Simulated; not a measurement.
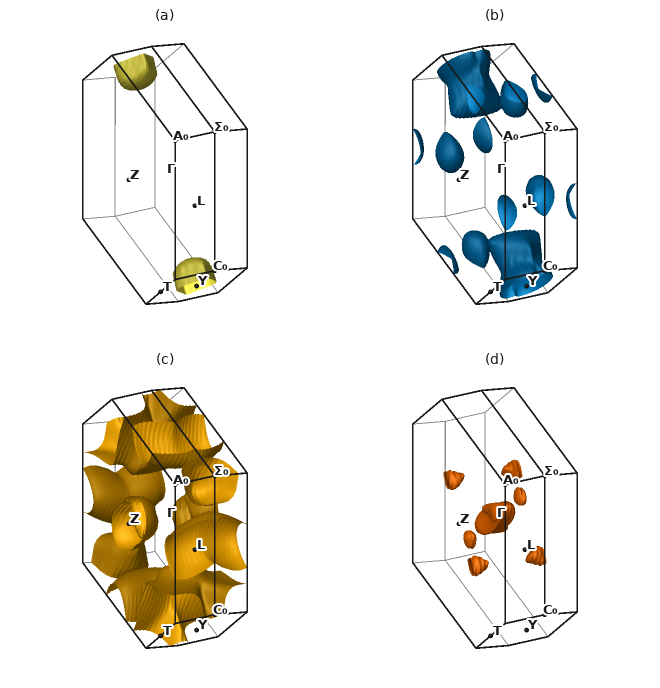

A computed Fermi surface in the first Brillouin zone. Each panel holds one band. The brighter face of a sheet looks towards empty states.

> Which lattice has this zone with these labels?

Face-centred orthorhombic.

> What do the sheets look like?

Panel (a): one hole pocket centred at Y (2.0 % of the zone).
Panel (b): one hole pocket centred at Y (6.3 % of the zone) and four hole pockets away from the named points and lines (each 0.65 % of the zone).
Panel (c): one hole pocket in a ring or shell around Z (2.8 % of the zone) and three open hole tubes parallel to Γ–Z.
Panel (d): one electron pocket centred at Γ (0.78 % of the zone), two electron pockets on the T–Z line (each 0.21 % of the zone) and two electron pockets on the Γ–Σ₀ line, no more than about three mesh steps wide (each 0.06 % of the zone).
A pocket cut by a face of the zone is counted once with the part on the opposite face.
The shape of the surface of panel (c) changes its kind within 0.06 eV of this level, so small parts may appear, vanish, join or separate.

The surface was computed for TaMoW (Fmm2); other compounds with the same structure and electron count can look alike.

Theory: DFT LDA, scalar-relativistic, plane waves, PAW; levels and slopes on a k mesh at the converged density. No spin polarisation. Mesh 18×18×18, interpolated with the band slopes. Cell and positions as given, without relaxation (residual pressure −11 GPa). Sheets, masses and frequencies are those of this strained cell. The cell comes from a database of computed structures, not from a measurement.

Spin-orbit coupling is left out; with Ta, Mo and W it can split, shift or remove sheets. The mesh is coarse (steps of 0.14 Å⁻¹). Necks and pockets thinner than about two mesh steps aren't resolved, so separate pockets may in truth be joined.

Time and hardware: the run behind this (3 atoms in its input) took 3.2 min of wall time on one thread of Arm Neoverse V1, with a peak memory of 0.88 GiB. Command: `dft run input.yaml --threads 1 --pin off --max-ram 3072MiB --backend cpu --events-out ev --progress --plain --runs-dir out`. The host was shared with other jobs. The program was a development build.
